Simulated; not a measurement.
## Run report: Al$_{7}$Cu$_{3}$, single-point calculation (part 2 of 2)

Continued. System: Al$_{7}$Cu$_{3}$ (slab, 20 atoms in the cell). Method: DFT PBEsol, scalar-relativistic, plane waves, PAW, no spin polarisation; cutoff 420 eV, 8×8×1 k-mesh, Gaussian smearing of 0.1 eV. The structure derives from an entry of the Crystallography Open Database. It belongs to a series of runs on one base structure; here: (1 1 0) slab cut from the bulk.

Geometry of the input (Å; fractional positions):
```
4.8278  0.0000  0.0000
-2.4139  4.2378  0.0000
0.0000  0.0000  27.7133
Al 0.4093  0.8186  0.2706
Al 0.0907  0.1814  0.2706
Al 0.7500  0.5000  0.3194
Cu 0.7500  0.0000  0.3471
Cu 0.2500  0.0000  0.3471
Al 0.2500  0.5000  0.3748
Al 0.9093  0.8186  0.4235
Al 0.5907  0.1814  0.4235
Al 0.2500  0.5000  0.4723
Cu 0.2500  0.0000  0.5000
Cu 0.7500  0.0000  0.5000
Al 0.7500  0.5000  0.5277
Al 0.4093  0.8186  0.5765
Al 0.0907  0.1814  0.5765
Al 0.7500  0.5000  0.6252
Cu 0.7500  0.0000  0.6529
Cu 0.2500  0.0000  0.6529
Al 0.2500  0.5000  0.6806
Al 0.9093  0.8186  0.7294
Al 0.5907  0.1814  0.7294
```

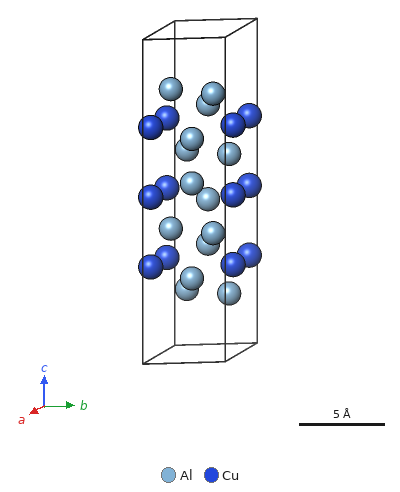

The structure (spheres-only view of the cell of the calculation, with the vacuum cut short, seen slightly off an axis). An atom can appear more than once, as a periodic image.

### Output, continued
```
  k-point 0: bands = ["-110.2302", "-110.2302", "-110.2200", "-110.2200", "-110.2065", "-110.1963", "-67.7672", "-67.7672", "-67.7501", "-67.7500", "-67.7496", "-67.7496", "-67.7413", "-67.7413", "-67.7411", "-67.7396", "-67.7396", "-67.7311", "-67.7264", "-67.7260", "-67.7164", "-67.6580", "-67.6580", "-67.6180", "-7.5561", "-7.0932", "-6.3331", "-5.0633", "-3.8628", "-2.6901", "-2.2054", "-2.1646", "-2.1079", "-2.0222", "-1.9895", "-1.9655", "-1.9498", "-1.8863", "-1.8445", "-1.6971", "-1.3197", "-1.2174", "-1.1293", "-1.0810", "-1.0374", "-0.8678", "-0.8592", "-0.8178", "-0.7929", "-0.7000", "-0.6237", "-0.4886", "-0.4829", "-0.3714", "-0.0134", "-0.0131", "-0.0092", "-0.0091", "0.0166", "0.0274", "0.3884", "0.4180", "0.4969", "0.5608", "0.8677", "0.9379", "1.0125", "1.1859", "1.4320", "1.4963", "1.6424", "1.9168", "1.9580", "2.1812", "2.3889", "2.4867", "2.5211", "2.6735", "2.6961", "2.9356", "2.9358", "3.6858", "3.7511", "4.0788", "4.2592", "4.3430", "4.7719", "4.8450", "5.1340", "5.2747", "5.3319", "5.3484", "5.4640", "5.6849", "6.2616", "6.3375", "6.3750", "6.4683"]
  k-point 1: bands = ["-110.2302", "-110.2302", "-110.2200", "-110.2200", "-110.2065", "-110.1963", "-67.7672", "-67.7672", "-67.7501", "-67.7500", "-67.7496", "-67.7496", "-67.7413", "-67.7413", "-67.7411", "-67.7396", "-67.7396", "-67.7311", "-67.7264", "-67.7260", "-67.7164", "-67.6580", "-67.6580", "-67.6180", "-7.4256", "-6.9632", "-6.2027", "-4.9470", "-3.7511", "-2.6104", "-2.3498", "-2.1305", "-2.1154", "-2.0874", "-2.0377", "-1.9852", "-1.9694", "-1.9621", "-1.8551", "-1.7056", "-1.4568", "-1.3496", "-1.2866", "-1.2079", "-0.9895", "-0.9844", "-0.8190", "-0.7833", "-0.7081", "-0.7035", "-0.6944", "-0.6510", "-0.6440", "-0.5510", "-0.4567", "-0.0294", "-0.0133", "-0.0131", "-0.0103", "-0.0103", "0.0166", "0.0262", "0.1514", "0.4634", "0.5298", "0.6580", "0.9057", "1.1532", "1.1993", "1.3406", "1.5651", "1.7166", "1.9390", "2.3347", "2.6547", "2.7397", "2.8434", "3.0285", "3.0471", "3.1064", "3.1154", "3.8731", "4.3087", "4.3346", "4.3566", "4.7536", "4.8373", "5.0152", "5.0540", "5.4132", "5.6021", "5.6677", "5.6914", "5.9306", "5.9563", "6.5428", "6.8062", "6.8836"]
  k-point 2: bands = ["-110.2302", "-110.2302", "-110.2200", "-110.2200", "-110.2065", "-110.1963", "-67.7672", "-67.7672", "-67.7501", "-67.7501", "-67.7496", "-67.7496", "-67.7413", "-67.7413", "-67.7411", "-67.7396", "-67.7396", "-67.7311", "-67.7264", "-67.7260", "-67.7164", "-67.6580", "-67.6580", "-67.6180", "-7.0367", "-6.5758", "-5.8149", "-4.6022", "-3.4259", "-3.2321", "-2.8856", "-2.3698", "-2.3399", "-2.0650", "-2.0362", "-1.9822", "-1.9284", "-1.9180", "-1.8352", "-1.8065", "-1.7251", "-1.6635", "-1.5767", "-1.4111", "-1.3411", "-0.9899", "-0.9850", "-0.9105", "-0.8433", "-0.7990", "-0.7944", "-0.7595", "-0.7128", "-0.6455", "-0.6211", "-0.5248", "-0.4716", "-0.4100", "-0.0132", "-0.0131", "-0.0131", "-0.0130", "-0.0027", "0.0167", "0.0235", "0.5054", "0.7005", "0.8128", "1.1596", "1.2556", "1.3170", "1.6224", "1.6818", "1.7028", "2.5905", "2.7797", "2.9218", "3.3068", "3.6180", "3.6694", "3.6826", "4.3892", "4.3934", "5.0013", "5.1098", "5.2539", "5.5648", "5.6022", "5.8158", "6.0434", "6.2317", "6.2587", "6.3446", "6.4949", "6.7412", "7.1103", "7.1392", "7.2600"]
  k-point 20: bands = ["-110.2251", "-110.2251", "-110.2251", "-110.2251", "-110.2014", "-110.2014", "-67.7466", "-67.7466", "-67.7466", "-67.7465", "-67.7446", "-67.7446", "-67.7446", "-67.7446", "-67.7361", "-67.7361", "-67.7214", "-67.7214", "-67.7119", "-67.7119", "-67.7118", "-67.7118", "-67.6721", "-67.6721", "-5.9620", "-5.5094", "-4.7522", "-4.0449", "-4.0146", "-3.7116", "-3.6255", "-3.6028", "-2.9982", "-2.8387", "-2.6365", "-2.3015", "-2.1121", "-1.7916", "-1.5285", "-1.4999", "-1.4796", "-1.1730", "-1.1524", "-1.1366", "-1.1332", "-1.1177", "-1.0756", "-1.0507", "-1.0302", "-0.9996", "-0.9705", "-0.9685", "-0.9443", "-0.9029", "-0.8597", "-0.8447", "-0.8226", "-0.7734", "-0.7730", "-0.7375", "-0.5730", "-0.4991", "-0.4452", "-0.3082", "-0.2012", "-0.0002", "0.3150", "0.3889", "0.5463", "1.0878", "1.4268", "1.8219", "2.3680", "2.6372", "2.8207", "3.0123", "3.1550", "3.3896", "3.5224", "3.5691", "3.6316", "4.3886", "4.5801", "4.6290", "5.0145", "5.5716", "5.8579", "6.4258", "6.5957", "6.6056", "6.9232", "6.9708", "7.1279", "7.6229", "7.9849", "8.2292", "8.6131", "8.6884"]
```

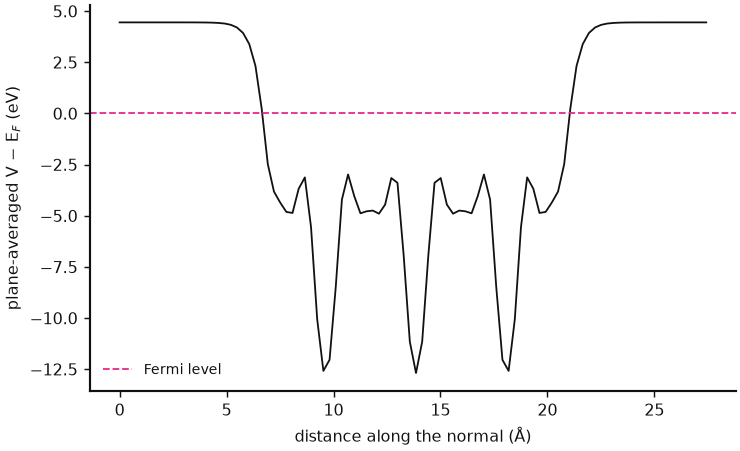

Plane average of the electrostatic potential energy of an electron across the cell, from the Fermi level. The vacuum level lies 4.45 eV above the Fermi level.

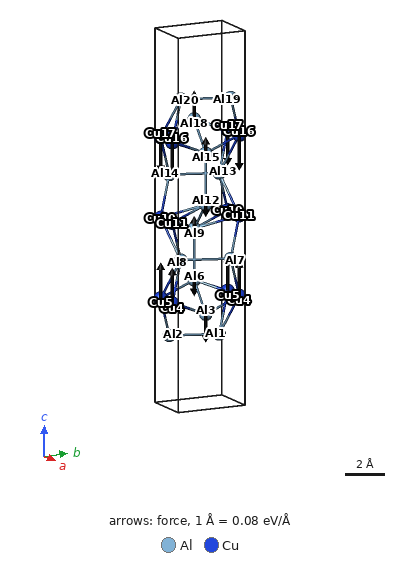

Forces on the atoms as black arrows (ball-and-stick view of the cell of the calculation, with the vacuum cut short, seen slightly off an axis; atoms are numbered from 1 in the order of the input). The largest act on Cu4, Cu5, Cu16, Cu17 (0.15 eV/Å); Al3, Al18 (0.12 eV/Å); Al6, Al15 (0.07 eV/Å); Al9, Al12 (0.05 eV/Å). The geometry is not a stationary point of this energy.

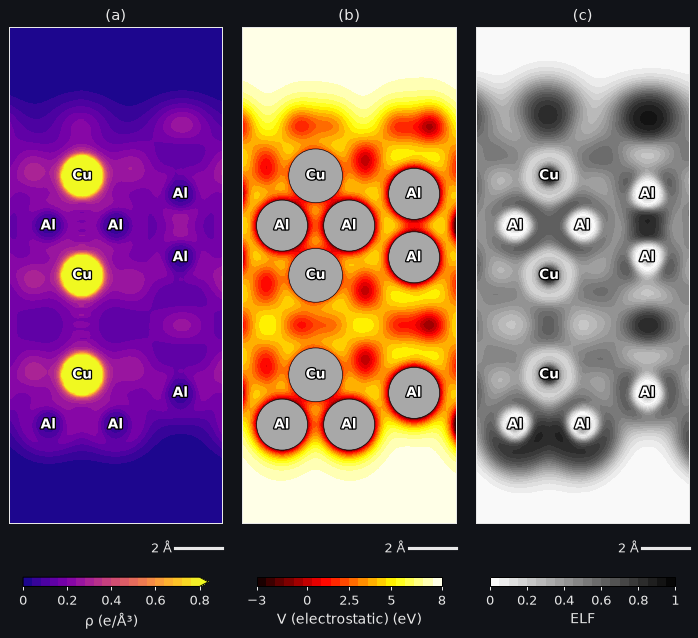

(a) valence electron density; (b) electrostatic potential energy of an electron; (c) ELF on the (110) plane of the calculation cell, a cut from vacuum to vacuum. Grey discs, where drawn, cover atomic cores. Al–Cu (2.56 Å): ρ is about 0.28 e/Å³ halfway; the ELF is about 0.45 at the midpoint, which marks nearly free electrons, as in a simple metal. Al–Al (2.70 Å): the density is about 0.25 e/Å³ at the midpoint; the ELF peaks at about 0.85 between the atoms (a shared electron pair). Al–Al (2.86 Å): ρ is about 0.22 e/Å³ halfway; the ELF peaks at about 0.80 between the atoms, which marks a covalent bond. The density dies away to nearly zero in the vacuum. The strong features right at Cu lie inside the PAW spheres (semicore, d or f shells) and say nothing about bonding. The fields are those of the smooth PAW valence density.

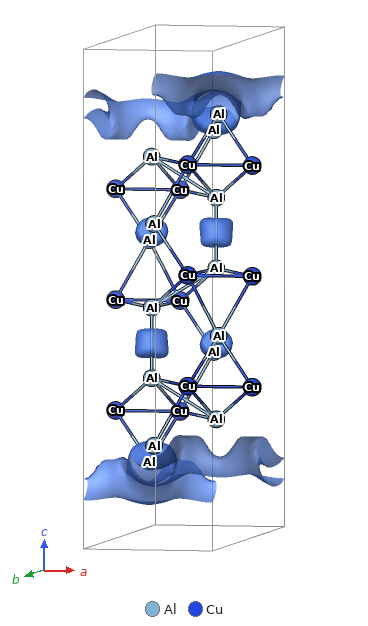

Isosurface of the ELF at 0.7 (blue), seen at an oblique angle. Only the valence region is drawn (cores and ρ < 0.01 e/Å³ removed). Sticks mark near contacts. Along the contacts the grid gives the following. Cu–Cu (2.41 Å): the ELF is about 0.25 at the midpoint (no shared electron pair). Al–Cu (2.56 Å): the ELF peaks at about 0.65 between the atoms.

### Summary

| quantity | value |
| --- | --- |
| outcome | converged |
| electrons treated | 156 |
| free energy | −46876.3649 eV |
| work function, top face | 4.45 eV |
| work function, bottom face | 4.45 eV |
| Fermi energy | 3.266 eV |
| gap on the k-point mesh | none (metallic) |
| work function (upper face) | 4.45 eV |
| largest force (length of the vector) | 0.151 eV/Å |
| hardware | 2 threads of Intel Xeon @ 2.50GHz (Skylake/Cascade Lake), 32 GiB of memory available, shared host |
| wall time | 80 s (CPU time 2.6 min) |
| peak memory | 1.5 GiB |

Warnings of the run: the exchange-correlation potential is rough where the density is thin.
